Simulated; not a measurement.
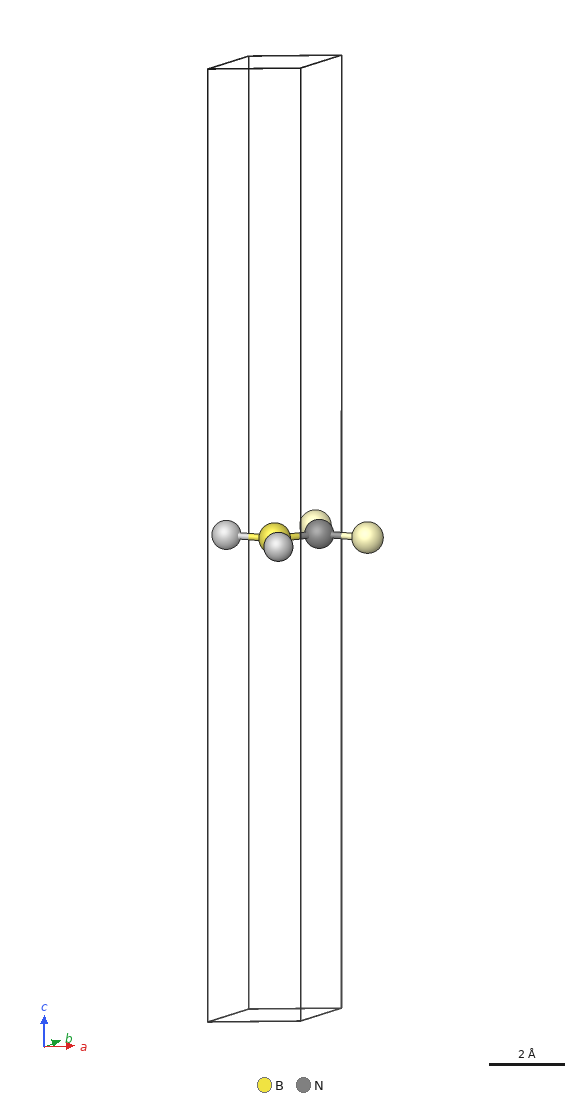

Ball-and-stick model, viewed from the side at a slight tilt. The edges of the simulation cell are marked. Every bond is drawn to its end, so some atoms lie outside the box, in fainter colours.

BN, a = 2.51 Å, b = 2.51 Å, c = 26.00 Å, α = 90.00°, β = 90.00°, γ = 60.00°.

All computed values are from DFT PBE+D3(BJ), spin-orbit coupling, plane waves, PAW. Settings: a cutoff energy of 420 eV, k-point mesh 10×10×1, Gaussian smearing of 0.02 eV, no moments seeded, so the run stays non-magnetic, spinor wavefunctions.

> What is the electronic character?

An insulator at this level, with a gap of 4.68 eV, direct.

Origin of the cell: a structure listed in the Materials Project, from which a slab or single sheet was cut. Earlier steps of the study may have refined or changed the cell and positions. The program was used for an electronic-structure calculation on it.

Cost: the PBE+D3(BJ) single point with spin-orbit coupling behind this (2 atoms in its input) took 42 s of wall time on one thread (processor not recorded). The program was a development build.
